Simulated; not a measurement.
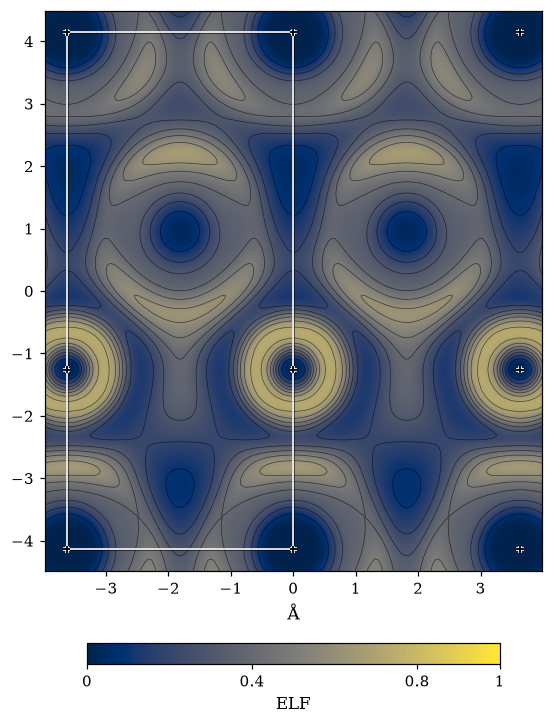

The electron localisation function on a plane through atoms (crosses mark nuclei in the plane).

Theory: DFT PBEsol, scalar-relativistic, plane waves, PAW.

Candidates:
A. Li3Au (slab), a = 4.40 Å, b = 4.40 Å, c = 24.87 Å, α = 90.00°, β = 90.00°, γ = 120.00°. 
B. TaSb2, a = 10.23 Å, b = 3.63 Å, c = 8.28 Å, α = 90.00°, β = 120.42°, γ = 90.00°. Space group C2/m; a cell that goes back to a database of computed crystals (as listed there, or changed since), not necessarily the ambient phase.

> Which system is this?

Candidate B: TaSb2 on the (100) plane of the conventional cell, which holds Sb and Ta. Ta–Sb (2.88 Å): the ELF peaks at about 0.65 between the atoms.

Of two timed runs behind this (inputs of 6 to 12 atoms), the shorter took 81 s of wall time and the longer 2.4 min, on 2 to 4 threads of Arm Neoverse V1 or Arm Neoverse V2. The hosts were shared with other jobs. The program was a development build.
